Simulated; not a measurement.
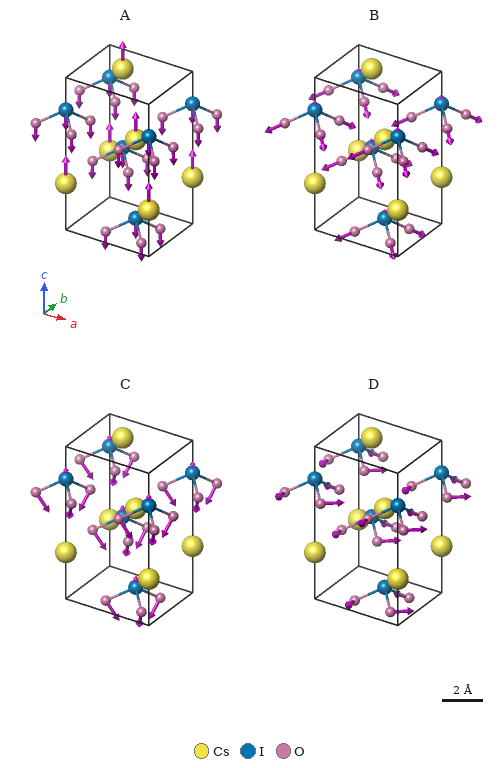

Four optical modes of a crystal of CsIO3 at the zone centre, in no order. The purple arrows give the relative displacements of the atoms. The picture is a ball-and-stick view of the conventional cell (3 times the calculation's cell), seen slightly off an axis. Lengths and directions refer to the drawn axes. Only the shorter bonds are drawn.

These are results of an electronic-structure code, DFT PBEsol, scalar-relativistic, plane waves, PAW, not measurements. (plane-wave cutoff 420 eV; k-point mesh 6 × 6 × 6; occupations fixed; no spin polarisation)

Frequencies are those without the non-analytic (LO–TO) term.

Q: Order them from the lowest to the highest frequency (imaginary ones first).

A: A (79 cm⁻¹), D (133 cm⁻¹), C (321 cm⁻¹), B (726 cm⁻¹). A, A₁: The Cs sublattice moves against the I and O sublattices, along c; the kinetic energy is shared as Cs 57 %, I 32 %, O 11 %. D, A₂: The Cs and I atoms stay at rest; atoms of one kind move against one another, with no net shift of their sublattice. C, A₁: The Cs atoms hardly move; the kinetic energy is shared as O 81 %, I 19 %. B, A₁: The Cs atoms stay at rest; it stretches short I–O bonds (1.83 Å); the kinetic energy is shared as O 92 %, I 8 %.

Timing: the PBEsol phonon run behind this took 3.1 min of wall time on 2 threads (processor not recorded). The program was a development build.
